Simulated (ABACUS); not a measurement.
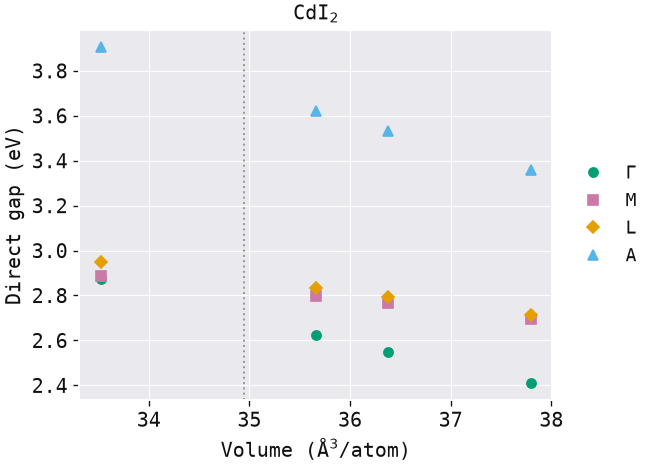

Direct gap at each named k point. One run is left out (dotted line).

System: CdI2-type CdI$_{2}$, space group P-3m1, 3 atoms in the cell. The cell is scaled at fixed shape and fractional positions. At 35.66 Å³/atom, a = 4.244 Å, c = 6.859 Å (hexagonal axes). Computed with ABACUS 3.10.1: PBE, unnamed-code NC PBE, TZDP LCAO (the cutoffs set its grid) basis, no spin polarisation, no spin-orbit coupling, 6×6×4 k mesh, Fermi-Dirac smearing of 0.05 eV.

```csv
volume,Γ (eV),M (eV),L (eV),A (eV)
33.52 Å³/atom,2.87,2.89,2.95,3.91
35.66 Å³/atom,2.62,2.80,2.83,3.62
36.38 Å³/atom,2.55,2.77,2.79,3.53
37.80 Å³/atom,2.41,2.70,2.71,3.36
```

> What does the missing run, at 34.95 Å³/atom, give?

Fits through the other points against the logarithm of the volume give 2.71 eV at Γ, 2.83 eV at M, 2.87 eV at L and 3.72 eV at A (straight lines). The run itself gives 2.70, 2.83, 2.87 and 3.71 eV, within 0.01 eV of the estimates.

> What are the deformation potentials dE/d ln V?

Straight lines against ln V have slopes of −3.9 eV at Γ, −1.6 eV at M, −2.0 eV at L and −4.5 eV at A.

The atomic orbitals were generated for these runs and aren't a published set. The basis of atomic orbitals isn't converged, which shifts gaps and empty levels. Spin-orbit coupling is left out, which matters for I. LDA, GGA and most meta-GGA functionals understate gaps. This functional lacks dispersion, which binds the layers, so the pressure across them comes out too large.

Wall times with 3 atoms in the input: PBE equation of state (4 runs), 12 to 13 s each; PBE band structure, 16 s. They ran on 4 MPI ranks of AMD EPYC 7R43 (Zen 3). The times give a sense of scale, and aren't a controlled comparison. The hosts were shared with other jobs, which can slow a run.
